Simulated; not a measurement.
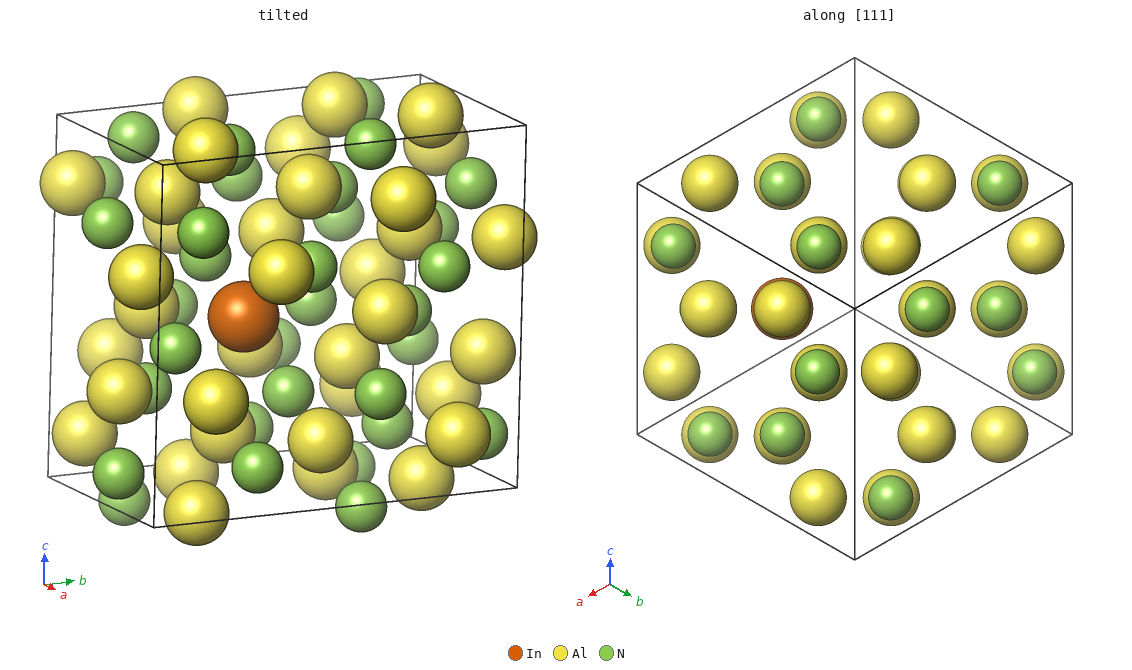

We look at a spheres-only model of the crystal slightly off an axis and along [111]. The simulation cell is drawn as a box. Cell: a = 8.023 Å, b = 8.023 Å, c = 8.023 Å, α = 85.02°, β = 85.02°, γ = 85.02°.

State composition, symmetry and coordination.

The solid is Al23InN24. The lattice is rhombohedral (trigonal R) and the space group R3 (No. 146). With Z = 1, the cell contains 23 Al, 1 In, 24 N. Each In atom has four N in a tetrahedral arrangement at about 2.1 Å around it. Al is linked to four N in a tetrahedral arrangement at about 1.9 Å.

The structure was taken from a structure listed in the Materials Project, repeated into a supercell with a point defect put in. The atoms were relaxed in a fixed cell with DFT PBE, scalar-relativistic, plane waves, PAW.

Timing: the PBE relaxation behind this (48 atoms in its input) took 83 s of wall time on 4 threads of Arm Neoverse V2, with a peak memory of 1.7 GiB. The host was shared, and the program was a development build.
